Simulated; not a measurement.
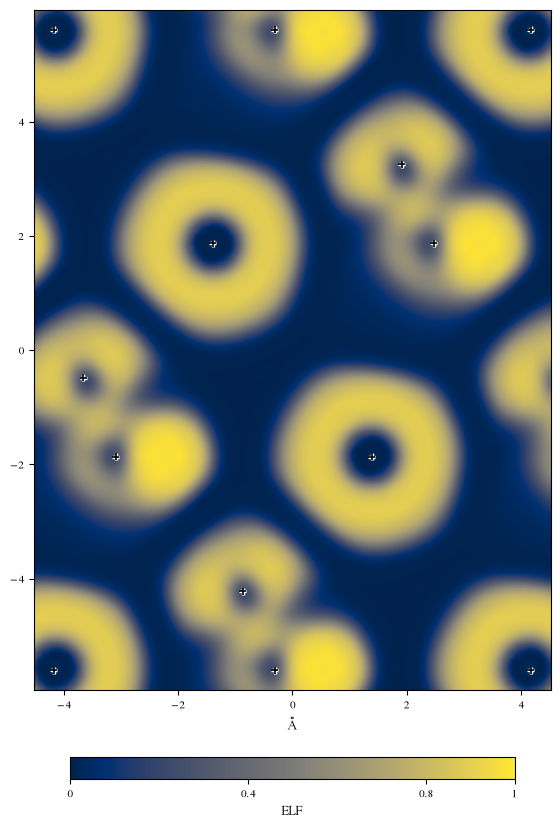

The ELF on a plane through atoms (crosses mark nuclei in the plane).

Method: DFT r2SCAN, scalar-relativistic, plane waves, PAW.

Candidates:
A. Te₄Pt₃, a = 4.01 Å, b = 4.01 Å, c = 36.99 Å, α = 90.00°, β = 90.00°, γ = 120.00°. Space group R-3m.
B. CsClO₃, a = 6.47 Å, b = 6.47 Å, c = 8.35 Å, α = 90.00°, β = 90.00°, γ = 120.00°. Space group R3m; changed on purpose from its base cell (volume × 1.03, shape and atoms relaxed).

Question: Which system is this?

Answer: Candidate B: CsClO₃ on the (110) plane of the conventional cell, which holds Cs, Cl and O. Cl–O (1.50 Å): the ELF peaks at about 0.80 between the atoms. Cs–O (3.27 Å): the ELF is about 0.05 at the midpoint (a closed-shell, largely ionic contact).

Time and hardware: of two timed runs behind this, the shorter took 41 s of wall time and the longer 13 min, on 1 to 2 threads of Intel Xeon 6975P-C (Granite Rapids) or Intel Xeon Platinum 8375C (Ice Lake). Shared hosts; development build.
